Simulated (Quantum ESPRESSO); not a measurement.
# Relaxation of cell and atoms, with input and output: Ni (part 4 of 4)

Continued. System: Ni (Fm-3m, 1 atom in the cell). Method: Kohn-Sham DFT of a periodic cell, PBEsol, DFT+U, PseudoDojo 0.4 SR PBEsol stringent, spin-polarised (Quantum ESPRESSO 7.5); cutoff 1414.99 eV, 5×5×5 k-mesh, fermi-dirac of 0.05 eV, collinear spins. The structure derives from a Materials Project entry.

Geometry of the input (Å; fractional positions):
```
0.0000  1.7376  1.7376
1.7376  0.0000  1.7376
1.7376  1.7376  0.0000
Ni 0.0000  0.0000  0.0000
```

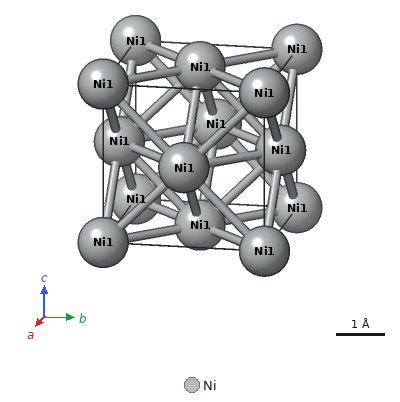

*The structure (ball-and-stick view of the cell 4 times as large as that of the calculation, set on its symmetry axes, seen slightly off an axis; atoms are numbered from 1 in the order of the input).*

**What the program printed, continued**
```
     total magnetization       =     0.94 Bohr mag/cell
     absolute magnetization    =     0.99 Bohr mag/cell

     iteration # 11     ecut=   104.00 Ry     beta= 0.30
     Davidson diagonalization with overlap
     ethr =  4.33E-12,  avg # of iterations =  1.3

     total energy              =    -338.04223063 Ry
     estimated scf accuracy    <          7.4E-11 Ry

     total magnetization       =     0.94 Bohr mag/cell
     absolute magnetization    =     0.99 Bohr mag/cell

     iteration # 12     ecut=   104.00 Ry     beta= 0.30
     Davidson diagonalization with overlap
     ethr =  4.11E-13,  avg # of iterations =  1.4

     total energy              =    -338.04223063 Ry
     estimated scf accuracy    <          5.4E-12 Ry

     total magnetization       =     0.94 Bohr mag/cell
     absolute magnetization    =     0.99 Bohr mag/cell

     iteration # 13     ecut=   104.00 Ry     beta= 0.30
     Davidson diagonalization with overlap
     ethr =  1.00E-13,  avg # of iterations =  1.0

     Magnetic moment per site  (integrated on atomic sphere of radius R)
     atom   1 (R=0.413)  charge= 16.6757  magn=  0.9655

     End of self-consistent calculation

     =================== HUBBARD OCCUPATIONS ===================
     ------------------------ ATOM    1 ------------------------
     Tr[ns(  1)] (up, down, total) =   4.89941  4.06564  8.96505
     Atomic magnetic moment for atom   1 =   0.83377
     SPIN  1
     eigenvalues:
       0.979  0.979  0.979  0.982  0.982
     eigenvectors (columns):
      -0.000 -0.000 -0.000  0.800 -0.600
       0.876  0.211 -0.433 -0.000 -0.000
       0.114  0.783  0.611  0.000  0.000
      -0.000  0.000  0.000 -0.600 -0.800
      -0.468  0.585 -0.662  0.000 -0.000
     occupation matrix ns (before diag.):
       0.982  0.000  0.000  0.000  0.000
       0.000  0.979 -0.000  0.000  0.000
       0.000 -0.000  0.979 -0.000 -0.000
       0.000  0.000 -0.000  0.982 -0.000
       0.000  0.000 -0.000 -0.000  0.979
     SPIN  2
     eigenvalues:
       0.749  0.749  0.749  0.910  0.910
     eigenvectors (columns):
       0.000  0.000  0.000 -0.801 -0.598
       0.469 -0.328  0.820 -0.000  0.000
       0.473  0.878  0.081  0.000 -0.000
      -0.000 -0.000  0.000  0.598 -0.801
      -0.746  0.350  0.566  0.000  0.000
     occupation matrix ns (before diag.):
       0.910 -0.000 -0.000  0.000 -0.000
      -0.000  0.749 -0.000 -0.000  0.000
      -0.000 -0.000  0.749  0.000  0.000
       0.000 -0.000  0.000  0.910  0.000
      -0.000  0.000  0.000  0.000  0.749

     Number of occupied Hubbard levels =    8.9651

     Number of k-points >= 100: set verbosity='high' to print the bands.

     the Fermi energy is    18.8332 ev

!    total energy              =    -338.04223063 Ry
     estimated scf accuracy    <          1.1E-12 Ry
     smearing contrib. (-TS)   =      -0.00130866 Ry
     internal energy E=F+TS    =    -338.04092197 Ry

     The total energy is F=E-TS. E is the sum of the following terms:
     one-electron contribution =    -162.94238857 Ry
     hartree contribution      =      94.01205326 Ry
     xc contribution           =     -43.37427930 Ry
     ewald contribution        =    -225.79711142 Ry
     Hubbard energy            =       0.06080406 Ry

     total magnetization       =     0.94 Bohr mag/cell
     absolute magnetization    =     0.99 Bohr mag/cell

     convergence has been achieved in  13 iterations

     Forces acting on atoms (cartesian axes, Ry/au):

     atom    1 type  1   force =     0.00000000    0.00000000    0.00000000

     Total force =     0.000000     Total SCF correction =     0.000000

     Computing stress (Cartesian axis) and pressure

          total   stress  (Ry/bohr**3)                   (kbar)     P=        0.09
   0.00000058  -0.00000001  -0.00000000            0.09       -0.00       -0.00
  -0.00000001   0.00000064  -0.00000003           -0.00        0.09       -0.00
  -0.00000000  -0.00000003   0.00000060           -0.00       -0.00        0.09

=------------------------------------------------------------------------------=
   JOB DONE.
=------------------------------------------------------------------------------=
```

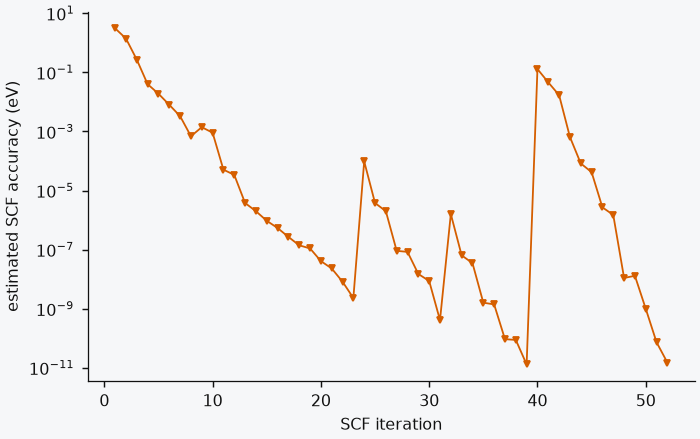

*Convergence of the self-consistent field: estimated SCF accuracy against the iteration.*

The field takes 52 iterations in all.

Time and hardware: the PBEsol+U cell relaxation behind this needed 2.7 min of wall time on one thread of Arm Neoverse V1. The command was `OMP_NUM_THREADS=1 pw.x -in pw.in > pw.out`. The host was shared with other jobs.
